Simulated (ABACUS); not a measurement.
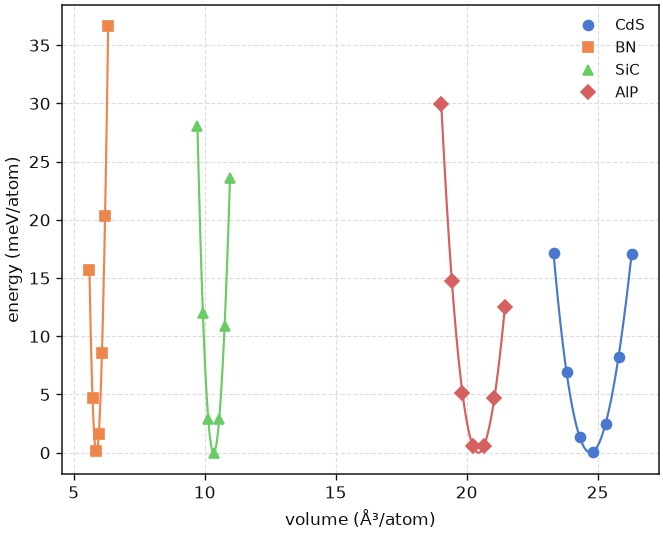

Figure. Energy against volume, with one curve for each compound, for AlP, BN, CdS and SiC (all in space group F-43m (No. 216)).

Settings that differ: CdS: density cutoff 5610 eV, wave cutoff 1400 eV, k mesh 8×8×8; BN: density cutoff 4570 eV, wave cutoff 1140 eV, k mesh 13×13×13; SiC: density cutoff 4460 eV, wave cutoff 1120 eV, k mesh 10×10×10; AlP: density cutoff 2390 eV, wave cutoff 599 eV, k mesh 8×8×8.

The fitted equilibrium volumes, smallest first, are BN 5.869, SiC 10.343, AlP 20.448, CdS 24.726 Å³/atom. The fitted bulk moduli, smallest first, are CdS 61.4, AlP 86.7, SiC 220.5, BN 385.1 GPa.

Computed with ABACUS 3.10.1: DFT in plane waves or numerical atomic orbitals with pseudopotentials, no spin polarisation; energies at scaled volumes of the given cell, shape and fractions fixed, counted from the fit's minimum, third-order Birch-Murnaghan fit. Level: PBEsol.

occupations Fermi–Dirac; smearing width 0.05 eV; potentials PseudoDojo NC SR 0.4.1 PBEsol standard.

Run times: 32 timed runs behind this (PBEsol equation of state; inputs of 2 atoms) needed 2.3 to 82 s of wall time each (median 5.4 s), on 4 MPI ranks of AMD EPYC 7R43 (Zen 3) or Intel Xeon 6975P-C (Granite Rapids). Launch command: `OMP_NUM_THREADS=1 mpirun -np 4 abacus > log`. The hosts were shared with other jobs, which can slow a run.
